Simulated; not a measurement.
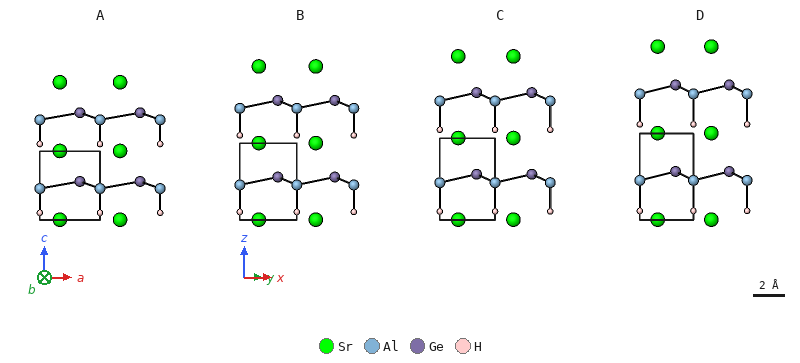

A scan of solid SrAlGeH (P3m1) along one coordinate. x, y and z are the Cartesian axes of the input. The picture is a ball-and-stick view of the cell of the calculation, repeated 2 × 2 × 2 with one cell outlined, seen along the b axis.

Level of theory: DFT PBEsol, scalar-relativistic, plane waves, PAW. Settings: plane-wave cutoff 420 eV; k-point mesh 9 × 9 × 6; occupations gaussian; smearing width 0.05 eV; no spin polarisation. Energies (free energies at the smearing named) are counted from the cell as listed in its source, which wasn't relaxed.

What is being scanned?

The ratio of the cell's length along z to its lengths across, counted as 1 for the reference, is changed at fixed volume (a c/a path), with the atoms kept at their fractional coordinates. In the frames the relative ratio is 0.85 (A), 1.00 (B), 1.10 (C), 1.20 (D). Their energies are 95.2 meV/atom, 0.0 meV/atom, 30.6 meV/atom, 114.6 meV/atom.

Run times: 5 of the runs behind this (PBEsol single point; inputs of 4 atoms) took 11 to 13 s of wall time each (median 13 s), on one thread (processor not recorded). The program was a development build.
